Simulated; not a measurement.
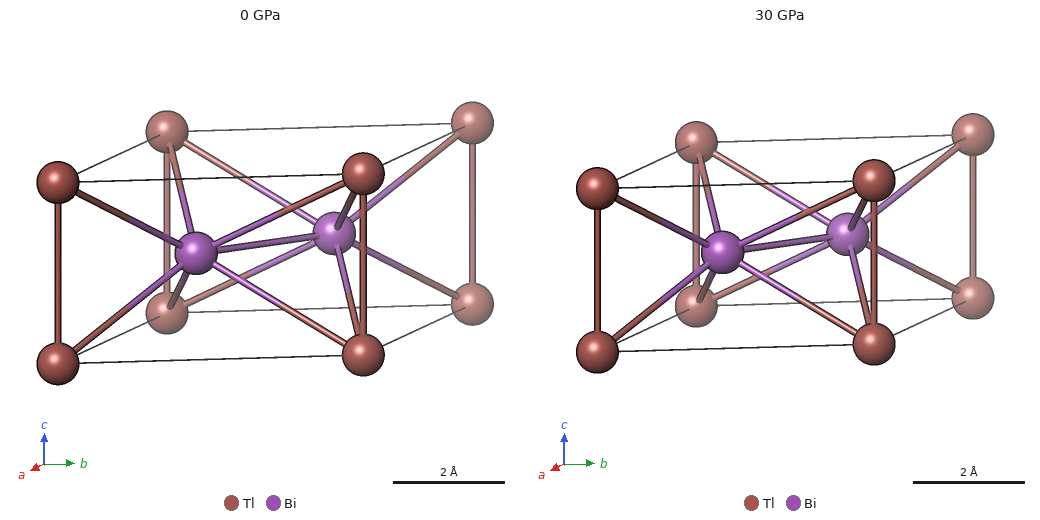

TlBi₂, AlB₂ type, space group P6/mmm (No. 191), relaxed (cell and atoms) under a series of hydrostatic pressures; the conventional cell is drawn at the lowest and the highest, to one scale (sticks follow a distance rule). The start was a structure listed in the Materials Project.

Alike in all runs: unnamed code; functional PBEsol; potentials built-in PAW; cutoff 420 eV; k mesh 6 × 6 × 8 on the run's cell of 3 atoms; occupations fermi-dirac, width 0.05 eV; no spin polarisation; no spin-orbit coupling.

| pressure (GPa) | volume (Å³/atom) | a (Å) | c (Å) |
| --- | --- | --- | --- |
| 0.0 | 30.550 | 5.625 | 3.345 |
| 2.0 | ? | ? | ? |
| 5.0 | 28.063 | 5.463 | 3.257 |
| 10.0 | 26.398 | 5.355 | 3.189 |
| 20.0 | 24.153 | 5.206 | 3.087 |
| 30.0 | 22.631 | 5.096 | 3.018 |

Q: What equation of state do the given rows imply, and what volume does it predict for the missing row?

A: The fit gives V0 = 30.54 Å³/atom, B0 = 48 GPa and B0′ = 4.9, which puts the volume at 2.0 GPa at 29.41 Å³/atom. The run gave volume 29.405 Å³/atom; a 5.551 Å; c 3.306 Å.

Q: Which axis yields most up to 30 GPa?

A: The axes shrink nearly alike: a −9.4 %, c −9.8 %, against −25.9 % in volume.

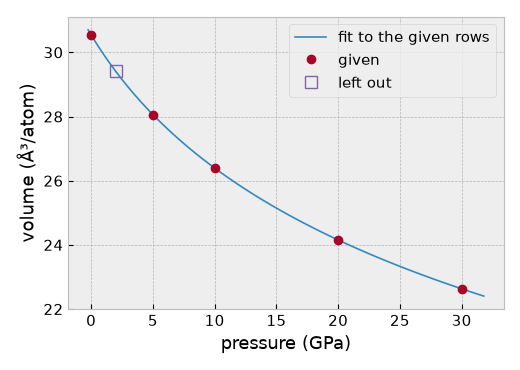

Volume against pressure, with the fit. The structure was kept in its own symmetry, so a change to another phase within this range wouldn't be seen.

Caveat: the plane-wave basis is chosen anew once the cell has moved, so the energies of steps on either side of that aren't comparable; spin-orbit coupling is left out, which matters for Bi and Tl, in volumes and forces too.

Timing: 6 timed runs behind this (PBEsol cell relaxation; inputs of 3 atoms) needed 6.2 to 11 s of wall time each (median 8 s), on 2 threads of Intel Xeon 6975P-C (Granite Rapids). Launch command: `dft run input.yaml --threads 2 --pin off --max-ram 5632MiB --backend cpu --events-out ev --progress --plain --runs-dir out`. The hosts were shared, and the program was a development build.
